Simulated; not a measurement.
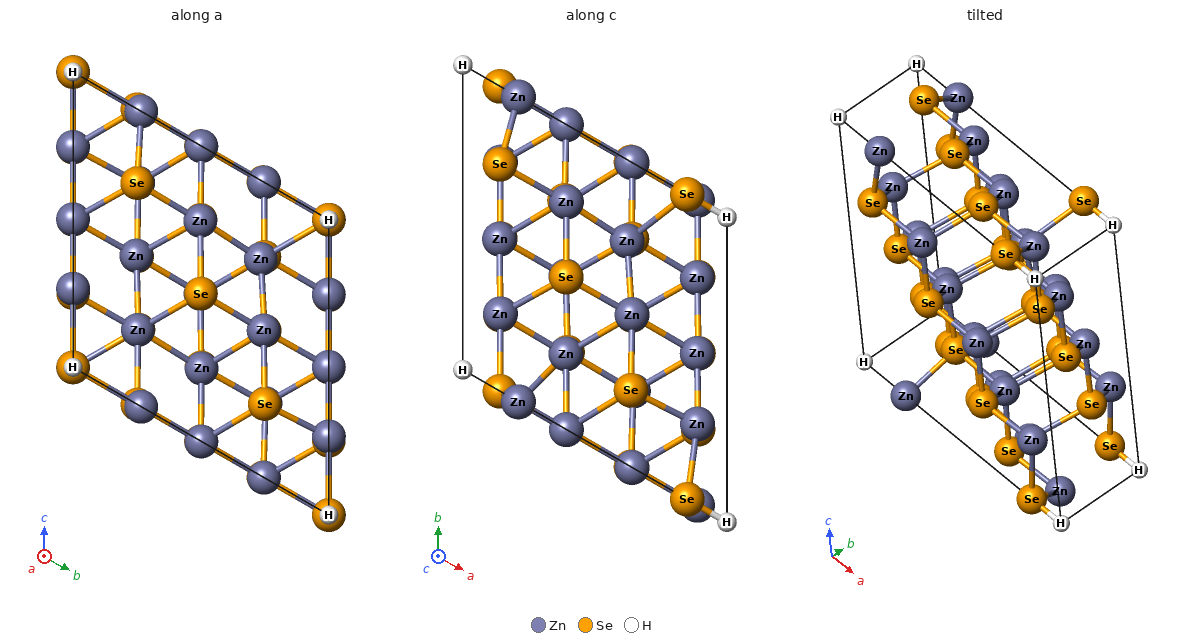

Ball-and-stick drawing of the structure, looking along the a axis, along the c axis and slightly off an axis. The simulation cell is outlined; an atom on or near a face, edge or corner is repeated at each equivalent position. Cell: a = 9.928 Å, b = 9.928 Å, c = 9.928 Å, α = 109.47°, β = 109.47°, γ = 109.47°.

Notes on the structure:

The formula is Zn$_{16}$HSe$_{16}$. The cell has 33 atoms, namely 16 Zn, 1 H, 16 Se. Each H atom is coordinated by one Se at about 1.5 Å. The bonds build a three-dimensional framework.

The structure was taken from a structure listed in the Materials Project, repeated into a supercell with a point defect put in. The atoms were relaxed in a fixed cell with the program, DFT PBE, scalar-relativistic, plane waves, PAW.

The PBE relaxation behind this (33 atoms in its input) took 5.3 min of wall time on 4 threads of Intel Xeon 6975P-C (Granite Rapids), with a peak memory of 3.8 GiB. The host was shared, and the program was a development build.
